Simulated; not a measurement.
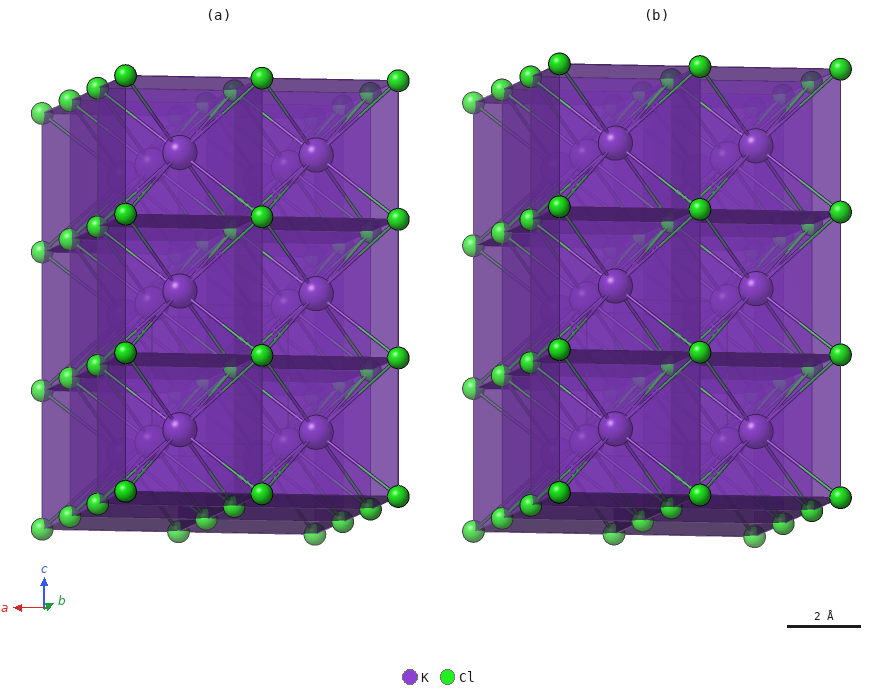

Left: a symmetric starting cell of KCl. Right: the same structure after one change, at the same scale. The picture is a polyhedral view of the cell of the calculation, repeated 1 × 2 × 2 with one cell outlined, seen from a free direction.

Theory: DFT PBE, scalar-relativistic, plane waves, PAW. (plane-wave cutoff 420 eV; k-point mesh 6 × 6 × 6; occupations gaussian; smearing width 0.02 eV; no spin polarisation)

Q: What was changed?

A: All lengths are scaled by +3.1 % (volume +9.5 %), the atoms keeping their fractional coordinates. No relaxation follows. The starting cell wasn't computed here and needn't be at equilibrium, so the pressure needn't be due to the change alone.

Q: And its effect?

A: Near-neighbour distances before and after: Cl–K 3.325 → 3.427 Å. The space group stays Pm-3m (No. 221). The pressure is −1.4 GPa (not all of it need come from the change, since the unchanged cell can be under pressure at this level too). All forces vanish by symmetry.

Timing: the PBE single point behind this (2 atoms in its input) needed 1.1 s (wall time) on one thread (processor not recorded). The program was a development build.
